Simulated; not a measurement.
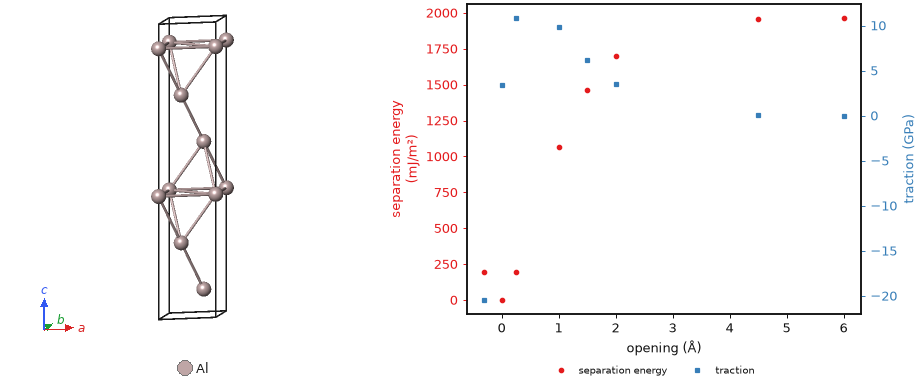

The picture above shows the separation energy and traction against opening for Al, space group Fm-3m (No. 225). The cell is drawn beside the plot.

The given structure:
```xyz
6
Lattice="2.0240 -2.0240 0.0000 2.0240 0.0000 -2.0240 8.0959 8.0959 8.0959" Properties=species:S:1:pos:R:3 pbc="T T T"
Al    3.3732   -0.6748   -0.6748
Al    7.4211    7.4211    7.4211
Al    3.3732    1.3492    1.3492
Al    7.4211    3.3732    3.3732
Al    3.3732    3.3732    3.3732
Al    7.4211    5.3971    5.3971
```

How it was computed, with an electronic-structure code: rigid opening of a crystal across a plane by lengthening cell vector c along the normal, one cut a cell, unrelaxed, by plane-wave density functional theory with PAW datasets, free energies less that of the undisturbed cell; scalar-relativistic. Level: LDA, no spin polarisation.

- wave cutoff: 420 eV
- k mesh: 19×19×4
- occupations: Gaussian
- smearing width: 0.15 eV
- k shift: (0, 0, 0) (mesh steps)
- start: as given
- height of the cut: 0 (fraction of cell vector c)

The points at opening −0.15 Å, 0.50 Å, 0.75 Å and 3.00 Å are left out of the plot. What values does the calculation give there?

```tsv
opening (Å)	separation energy (mJ/m²)	traction (GPa)
-0.15	9.1	-5.40
0.50	494.9	12.55
0.75	798.9	11.56
3.00	1901.0	0.98
```

Note: reference crystal is not relaxed.

Run times: 12 of the runs behind this (LDA single point; inputs of 6 atoms) took 3.2 to 6.1 s of wall time each (median 4.8 s), on 2 threads of Intel Xeon 6975P-C (Granite Rapids). Launch command: `dft run input.yaml --threads 2 --pin off --max-ram 5120MiB --backend cpu --events-out ev --progress --plain --runs-dir out`. The hosts were shared with other jobs. The program was a development build.
